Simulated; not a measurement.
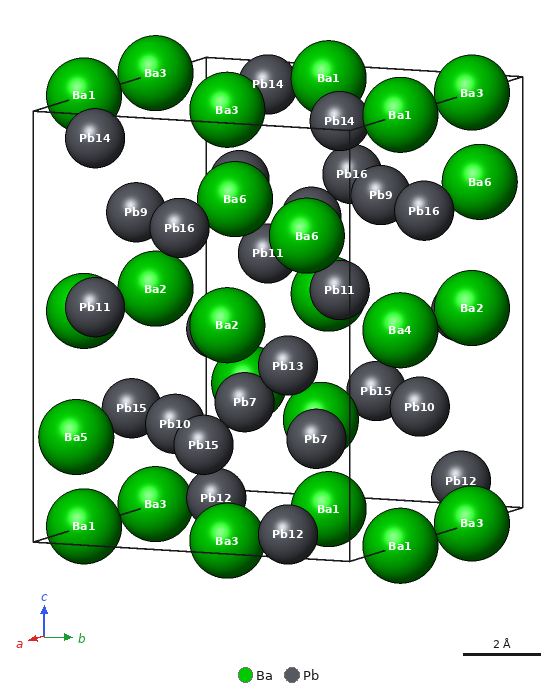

Reference structure: solid Ba3Pb5 (set up in Cmcm) in its unrelaxed database cell. Style: spheres-only. Shown: the conventional cell (2 times the calculation's cell), slightly off an axis. Lengths and directions refer to the drawn axes.

Level of theory: DFT PBE, scalar-relativistic, plane waves, PAW. Settings: plane-wave cutoff 420 eV; k-point mesh 6 × 6 × 4; occupations gaussian; smearing width 0.1 eV; no spin polarisation.

The variant: The cell is strained by −2.2 % along a, −2.4 % along c, −3.8 % along b (volume −8.2 %) and atoms are displaced by up to 0.18 Å (root mean square over those that move 0.10 Å) relative to the cell: Ba5 0.18 Å along −b, Pb13 0.10 Å roughly along +b. No relaxation follows.

Input file:
```yaml
crystal:
  lattice:
    - [5.45664834, -4.354357205, 0.0]
    - [5.45664834, 4.354357205, 0.0]
    - [0.0, 0.0, 11.1015314]
  atoms:
    - { symbol: Ba, position: [0.6979904472, 0.6979904472, 0.0] }
    - { symbol: Ba, position: [0.3020095528, 0.3020095528, 0.5] }
    - { symbol: Ba, position: [0.3020095528, 0.3020095528, 0.0] }
    - { symbol: Ba, position: [0.6979904472, 0.6979904472, 0.5] }
    - { symbol: Ba, position: [0.8855864795, 0.1144135205, 0.25] }
    - { symbol: Ba, position: [0.1144135205, 0.8855864795, 0.75] }
    - { symbol: Pb, position: [0.01057395, 0.5846530976, 0.25] }
    - { symbol: Pb, position: [0.98942605, 0.4153469024, 0.75] }
    - { symbol: Pb, position: [0.5846530976, 0.01057395, 0.75] }
    - { symbol: Pb, position: [0.4153469024, 0.98942605, 0.25] }
    - { symbol: Pb, position: [0.8161394407, 0.1838605593, 0.5522542904] }
    - { symbol: Pb, position: [0.1838605593, 0.8161394407, 0.0522542904] }
    - { symbol: Pb, position: [0.1838605593, 0.8161394407, 0.4477457096] }
    - { symbol: Pb, position: [0.8161394407, 0.1838605593, 0.9477457096] }
    - { symbol: Pb, position: [0.4585045536, 0.5414954464, 0.25] }
    - { symbol: Pb, position: [0.5414954464, 0.4585045536, 0.75] }
basis:
  ecutwfc: 420
kpoints:
  mp_grid: { grid: [6, 6, 4] }
hamiltonian:
  xc: pbe
scf:
  occupations: { method: gaussian, width: 0.1 }
output:
  forces: true
  stress: true
  eigenvalues: true
```

Launched with:
```bash
dft run input.yaml --threads 4 --pin off --max-ram 7168MiB --backend cpu --events-out ev --progress --plain --runs-dir out
```

> What is the effect?

Near-neighbour distances before and after: Pb–Pb 3.739 → 3.406 Å, Ba–Pb 3.733 → 3.401 Å, Ba–Pb 3.888 → 3.606 Å, Ba–Pb 3.679 → 3.536 Å. The space group stays Cmcm (No. 63). The energy rises by 85.6 meV per atom. Pressure: 1.8 GPa before, 5.9 GPa after. The principal stresses (compression positive) are 6.7 GPa along b, 5.7 GPa along c, 5.3 GPa along a. The largest forces, 1.2 eV/Å, act on Ba5 and Ba6; on Ba5 it points along +b. The forces point partly back along the displacements (cosine −0.68).

Drawn alike, the variant:

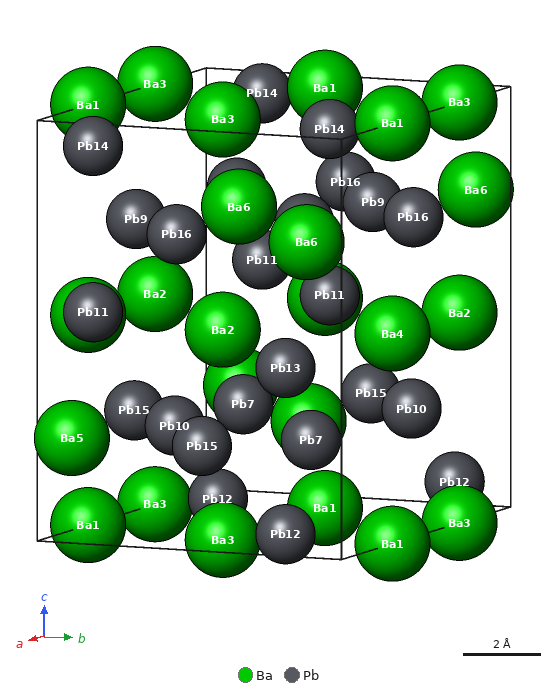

Of two timed runs behind this (PBE single point; inputs of 16 atoms), the shorter took 20 s of wall time and the longer 28 s, on 4 threads of Intel Xeon 6975P-C (Granite Rapids). The hosts were shared with other jobs. The program was a development build.
